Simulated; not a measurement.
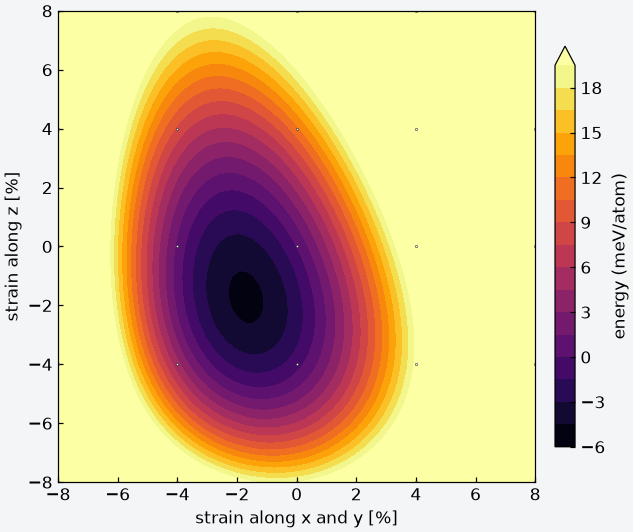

CsCl (Fm-3m, No. 225; 2 atoms in the cell). The cell is strained homogeneously, by one strain along x and y and another along z, with fractional coordinates fixed (x, y and z along the cube axes). First axis: strain along x and y. Second axis: strain along z. Grid: 5 × 5 points. Energies are in meV/atom, from the unstrained cell. The reference cell is the one listed in the database, not relaxed at this level. All numbers below come from DFT PBEsol, scalar-relativistic, plane waves, PAW. Settings: cutoff 420 eV, k-mesh 6×6×6, gaussian smearing 0.05 eV, no spin polarisation.

In the figure: filled contours, dots at the grid points, one colour for all values above the top of the scale. Between grid points the surface is interpolated.

Q: Estimate the clamped-ion elastic constants that this map fixes.

A: With the cell volume of 86.5 Å³, the curvatures of the interpolated surface at its minimum give C₁₁ + C₂₂ + 2C₁₂ ≈ 79 GPa, C₃₃ ≈ 34 GPa and C₁₃ + C₂₃ ≈ 10 GPa (clamped ions, Cartesian axes of the cell). A stretch of 1 % along z with free sides (kept equal in x and y) would change the in-plane lengths by about −0.13 %.
